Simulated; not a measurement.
## From CdS to CdTe

System: CdS (P6₃mc, 4 atoms in the cell).
Method of the first run: DFT PBE, scalar-relativistic, plane waves, PAW, no spin polarisation.
System of the second run: CdTe (P6₃mc, 4 atoms in the cell).

On the first run: The structure was made by swapping elements on the sites of another compound; it need not be a known phase. On the second run: The structure derives from a Materials Project entry. Text and figures count atoms from 1; the logs count them from 0 in places.

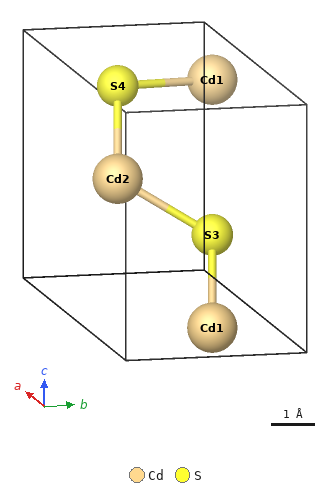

Fig. 1: The input geometry (ball-and-stick view of the cell of the calculation, seen at an oblique angle; atoms are numbered from 1 in the order of the input). Near neighbours in the crystal (not all of them lie inside the picture): Cd has 4 S at 2.64 Å; S has 4 Cd at 2.64 Å.

## Input file, the first run
```yaml
crystal:
  lattice:
    - [4.3009951325, 0.0, 0.0]
    - [-2.1504975663, 3.7247710463, 0.0]
    - [0.0, 0.0, 7.0496319366]
  atoms:
    - { symbol: Cd, position: [0.3333333333, 0.6666666667, 0.0002204791] }
    - { symbol: Cd, position: [0.6666666667, 0.3333333333, 0.5002204791] }
    - { symbol: S, position: [0.3333333333, 0.6666666667, 0.3747795209] }
    - { symbol: S, position: [0.6666666667, 0.3333333333, 0.8747795209] }
basis:
  ecutwfc: 420
kpoints:
  mp_grid: { grid: [6, 6, 4] }
hamiltonian:
  xc: pbe
scf:
  occupations: { method: gaussian, width: 0.1 }
output:
  forces: true
  stress: true
  eigenvalues: true
```

Launched with:
```bash
dft run input.yaml --threads 1 --pin off --max-ram 2560MiB --backend cpu --events-out ev --progress --plain --runs-dir out
```

Hardware: 1 thread of Intel Xeon (Sapphire Rapids), 32 GiB of memory available, shared host.

## Output, shortened to warnings, some set-up lines, iterations and results (the first run)
```
Basis set: ecut = 420 eV, 2213 PW (Γ), exchange–correlation on 60×60×96 points (8 copies of the dense FFT grid, shifted against one another)
Symmetry: 12 space group operations
k-points: 21 of 144 (time reversal used)
Initial density: superposition of atomic densities (neutral atoms: chi_scale 0, normalization atom), corrected by the library's trained network
[...]
SCF iter   1: F=—  HF=-18315.552146 eV  |F-HF|=—  |Δ(HF+E_count)|=         —  Δρ=6.68e-4  dr2=8.86e-4  ethr=1.77e-3  ⟨swp⟩=5.9  Hψ=2615  notcnv=0
SCF iter   2: F=—  HF=-18315.553358 eV  |F-HF|=—  |Δ(HF+E_count)|=   1.21e-3  Δρ=3.71e-4  dr2=2.39e-4  ethr=1.70e-6  ⟨swp⟩=2.7  Hψ=1548  notcnv=0
SCF iter   3: F=—  HF=-18315.553408 eV  |F-HF|=—  |Δ(HF+E_count)|=   4.92e-5  Δρ=1.51e-4  dr2=2.33e-5  ethr=4.61e-7  ⟨swp⟩=2.0  Hψ=1013  notcnv=0
SCF iter   4: F=—  HF=-18315.553434 eV  |F-HF|=—  |Δ(HF+E_count)|=   2.65e-5  Δρ=5.53e-5  dr2=3.64e-6  ethr=4.48e-8  ⟨swp⟩=2.2  Hψ=995  notcnv=0
SCF iter   5: F=—  HF=-18315.553440 eV  |F-HF|=—  |Δ(HF+E_count)|=   5.73e-6  Δρ=2.03e-5  dr2=6.69e-7  ethr=7.01e-9  ⟨swp⟩=2.0  Hψ=1013  notcnv=0
SCF iter   6: F=-18315.553440 eV  HF=-18315.553440 eV  |F-HF|=7.76e-8  |Δ(HF+E_count)|=   2.27e-7  Δρ=5.25e-6  dr2=4.77e-8  ethr=1.92e-10  ⟨swp⟩=5.7  Hψ=2703  notcnv=0
SCF 1 converged in 6 iterations: F = -18315.553440 eV  dr2 = 4.77e-8
SCF converged after 6 iterations
Free energy (F): -18315.553440 eV
Harris-Foulkes:  -18315.553440 eV  (|F-HF|=7.76e-8)
Internal energy: -18315.553440 eV  (E = F + TS)
E sigma→0 (E₀):  -18315.553440 eV
Fermi energy:    5.685156 eV
--- Per-component energies (eV) ---
  E_band       = -1086.853563
  E_kinetic    = 1218.189301
  E_local      = -8412.658411  (includes V_loc(G=0)·N_el)
  E_nonlocal   = 124.620682
  E_hartree    = 3844.734598
  E_xc         = -544.941586
  E_vxc        = -614.313190  (∫ρ·V_xc dr)
  E_paw        = -9368.320457  (= ΣΔE_a)
  E_vpaw       = -1092.169392  (= ΣTr[D̂ρ^β])
  E_aug_tail   = 0.000029  (compensation charges beyond the density's cutoff)
  E_ewald      = -5177.177595
  E_smearing   = -0.000000  (= −TS)
  E_closure    = -0.000000  (closes the sum)
  Σ components = -18315.553440   (vs F -18315.553440, Δ=0.00e0)
--- Forces (eV/Å), atoms counted from 1 ---
  atom   1  Cd     0.00000000    -0.00000000    -0.02253480
  atom   2  Cd    -0.00000000     0.00000000    -0.02253480
  atom   3  S      0.00000000    -0.00000000     0.02250291
  atom   4  S     -0.00000000     0.00000000     0.02250291
  max |Σ_I F_I| component: 6.38e-5 eV/Å
--- Stress (GPa, compression-positive) ---
       -3.497019      -0.000000      -0.000000
       -0.000000      -3.497019      -0.000000
       -0.000000      -0.000000      -3.764947
  P = ⅓ Tr σ = -3.5863 GPa (-35.863 kbar)
```

For the second run the input was changed thus:
```diff
-    - [4.3009951325, 0.0, 0.0]
-    - [-2.1504975663, 3.7247710463, 0.0]
-    - [0.0, 0.0, 7.0496319366]
+    - [4.6332671542, 0.0, 0.0]
+    - [-2.3166335771, 4.012527058, 0.0]
+    - [0.0, 0.0, 7.60243218]
-    - { symbol: Cd, position: [0.3333333333, 0.6666666667, 0.0002204791] }
-    - { symbol: Cd, position: [0.6666666667, 0.3333333333, 0.5002204791] }
-    - { symbol: S, position: [0.3333333333, 0.6666666667, 0.3747795209] }
-    - { symbol: S, position: [0.6666666667, 0.3333333333, 0.8747795209] }
+    - { symbol: Cd, position: [0.33333333, 0.66666667, 0.00036456] }
+    - { symbol: Cd, position: [0.66666667, 0.33333333, 0.50036456] }
+    - { symbol: Te, position: [0.33333333, 0.66666667, 0.37463544] }
+    - { symbol: Te, position: [0.66666667, 0.33333333, 0.87463544] }
```

How does the second run compare with the first run?

The total energies belong to different systems, so their difference says nothing on which is more stable or more accurate. The gap on the mesh goes from 0.90 to 0.69 eV. The pressure goes from −3.59 to 0.98 GPa. The largest force goes from 0.023 to 0.001 eV/Å. The volume per atom goes from 28.23 to 35.33 Å³. The SCF takes 7 iterations against 6. The plane waves at Γ go from 2213 to 2779. On the same kind of shared host the second run took about 1.9 times as long.

## Output, shortened to warnings, some set-up lines, iterations and results (the second run)
```
Basis set: ecut = 420 eV, 2779 PW (Γ), exchange–correlation on 64×64×108 points (8 copies of the dense FFT grid, shifted against one another)
Symmetry: 12 space group operations
k-points: 21 of 144 (time reversal used)
Initial density: superposition of atomic densities (neutral atoms: chi_scale 0, normalization atom), corrected by the library's trained network
[...]
SCF iter   1: F=—  HF=-30470.647827 eV  |F-HF|=—  |Δ(HF+E_count)|=         —  Δρ=1.27e-3  dr2=5.56e-3  ethr=1.77e-3  ⟨swp⟩=7.6  Hψ=3775  notcnv=0
SCF iter   2: F=—  HF=-30470.647417 eV  |F-HF|=—  |Δ(HF+E_count)|=   4.10e-4  Δρ=7.98e-4  dr2=2.07e-3  ethr=7.72e-6  ⟨swp⟩=2.0  Hψ=1473  notcnv=0
SCF iter   3: F=—  HF=-30470.647257 eV  |F-HF|=—  |Δ(HF+E_count)|=   1.59e-4  Δρ=4.19e-4  dr2=1.97e-4  ethr=2.87e-6  ⟨swp⟩=2.0  Hψ=1247  notcnv=0
SCF iter   4: F=—  HF=-30470.647219 eV  |F-HF|=—  |Δ(HF+E_count)|=   3.84e-5  Δρ=1.25e-4  dr2=3.67e-5  ethr=2.74e-7  ⟨swp⟩=2.0  Hψ=1564  notcnv=0
SCF iter   5: F=—  HF=-30470.647242 eV  |F-HF|=—  |Δ(HF+E_count)|=   2.36e-5  Δρ=5.72e-5  dr2=7.34e-6  ethr=5.09e-8  ⟨swp⟩=2.2  Hψ=1308  notcnv=0
SCF iter   6: F=—  HF=-30470.647250 eV  |F-HF|=—  |Δ(HF+E_count)|=   7.76e-6  Δρ=1.54e-5  dr2=6.63e-7  ethr=1.02e-8  ⟨swp⟩=2.0  Hψ=1247  notcnv=0
SCF iter   7: F=-30470.647251 eV  HF=-30470.647251 eV  |F-HF|=4.23e-8  |Δ(HF+E_count)|=   8.37e-7  Δρ=6.00e-6  dr2=6.29e-8  ethr=1.39e-10  ⟨swp⟩=8.0  Hψ=4281  notcnv=0
SCF 1 converged in 7 iterations: F = -30470.647251 eV  dr2 = 6.29e-8
SCF converged after 7 iterations
Free energy (F): -30470.647251 eV
Harris-Foulkes:  -30470.647251 eV  (|F-HF|=4.23e-8)
Internal energy: -30470.647251 eV  (E = F + TS)
E sigma→0 (E₀):  -30470.647251 eV
Fermi energy:    7.310265 eV
--- Per-component energies (eV) ---
  E_band       = -1610.171787
  E_kinetic    = 1370.102347
  E_local      = -11023.965141  (includes V_loc(G=0)·N_el)
  E_nonlocal   = -553.459380
  E_hartree    = 5544.750105
  E_xc         = -601.490396
  E_vxc        = -650.769539  (∫ρ·V_xc dr)
  E_paw        = -17491.998915  (= ΣΔE_a)
  E_vpaw       = -1841.585656  (= ΣTr[D̂ρ^β])
  E_aug_tail   = -0.000341  (compensation charges beyond the density's cutoff)
  E_ewald      = -7714.585530
  E_smearing   = -0.000000  (= −TS)
  E_closure    = -0.000000  (closes the sum)
  Σ components = -30470.647251   (vs F -30470.647251, Δ=0.00e0)
--- Forces (eV/Å), atoms counted from 1 ---
  atom   1  Cd     0.00000000    -0.00000000     0.00086579
  atom   2  Cd     0.00000000     0.00000000     0.00086579
  atom   3  Te     0.00000000    -0.00000000    -0.00086688
  atom   4  Te    -0.00000000     0.00000000    -0.00086688
  max |Σ_I F_I| component: 2.18e-6 eV/Å
--- Stress (GPa, compression-positive) ---
        0.984438      -0.000000      -0.000000
        0.000000       0.984438       0.000000
       -0.000000       0.000000       0.959766
  P = ⅓ Tr σ = 0.9762 GPa (9.762 kbar)
```

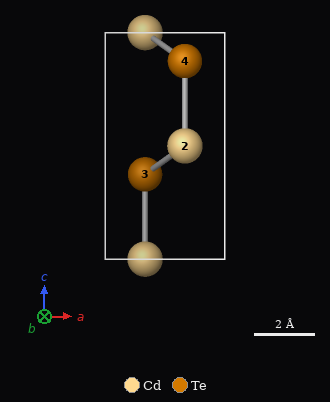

Fig. 2: The input structure of the second run (ball-and-stick view of the cell of the calculation, along the b axis; atoms are numbered from 1 in the order of the input).

## The two runs side by side

```csv
quantity,the first run,the second run
outcome,converged,converged
free energy per atom (eV),−4578.8884,−7617.6618
gap on the mesh (eV),0.90,0.69
pressure (GPa),−3.59,0.98
volume per atom (Å³),28.23,35.33
largest force (eV/Å),0.023,0.001
SCF iterations,6,7
irreducible k-points,21,21
plane waves at Γ,2213,2779
wall time (shared host),4 s,7.5 s
```
